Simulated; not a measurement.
```
CELL_PARAMETERS angstrom
7.27004 0.00000 0.00000
-3.63502 6.29604 0.00000
0.00000 0.00000 24.97961
ATOMIC_POSITIONS crystal
S 0.33333 0.16667 0.32026
S 0.33333 0.66667 0.32026
S 0.83333 0.16667 0.32026
S 0.83333 0.66667 0.32026
Zr 0.00077 0.00013 0.37889
Zr 0.99989 0.50020 0.37909
Zr 0.49961 0.00046 0.37885
Zr 0.49988 0.49937 0.37853
S 0.16739 0.33376 0.43706
S 0.16678 0.83353 0.43735
S 0.66639 0.33326 0.43745
S 0.66605 0.83237 0.43760
C 0.17846 0.37078 0.58580
C 0.02134 0.15920 0.56230
O 0.83280 0.14829 0.55114
O 0.05402 0.01387 0.55294
H 0.30986 0.36108 0.60419
H 0.24123 0.48828 0.55319
H 0.10240 0.42520 0.61468
H 0.74569 0.01229 0.53283
```

Theory: DFT PBE+D3(BJ), scalar-relativistic, plane waves, PAW.

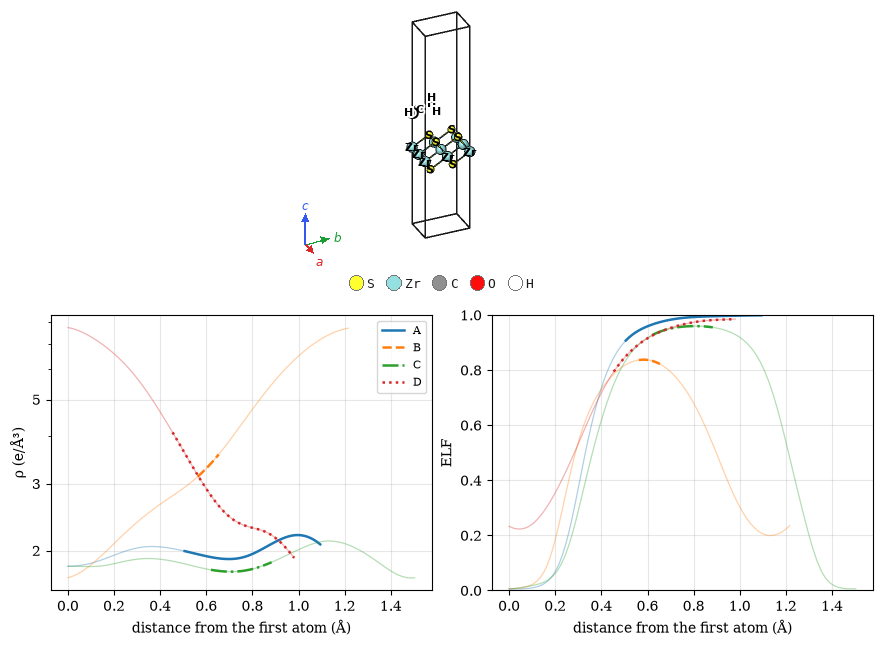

Zr$_{2}$H$_{2}$CS$_{4}$O (slab). Valence charge density (pseudo) and electron localisation function along straight lines between neighbouring atoms. Thin, pale parts lie inside the atomic spheres. The structure is drawn too.

The density is the valence pseudo-density of a PAW calculation; it isn't the true density close to the nuclei.

Question: Which curve belongs to which contact (C–C, C–H, C–O and O–H)? The first atom named is at distance zero.

Answer: Curve A: C–H (1.09 Å): ρ is about 2 e/Å³ halfway; the ELF climbs to about 1 towards the hydrogen, as it does in any bond to H: a covalent bond by its length. Curve B: C–O (1.22 Å): ρ at the midpoint is about 3.3 e/Å³; the ELF peaks at about 0.85 between the atoms (inside overlapping PAW spheres, so only a guide); a short, multiple covalent bond. Curve C: C–C (1.50 Å): the density is about 1.8 e/Å³ at the midpoint; the ELF peaks at about 0.95 between the atoms; a shared electron pair. Curve D: O–H (0.98 Å): the density is about 3.8 e/Å³ at the midpoint; the ELF climbs to about 1 towards the hydrogen; a covalent bond by its length.

Cost: the PBE+D3(BJ) relaxation behind this (20 atoms in its input) took 24 min on 2 threads of Intel Xeon Platinum 8175M (Skylake/Cascade Lake), with a peak memory of 1.8 GiB. The command was `dft run input.yaml --threads 2 --pin off --max-ram 6144MiB --backend cpu --events-out ev --progress --plain --runs-dir out`. The host was shared with other jobs. The program was a development build.
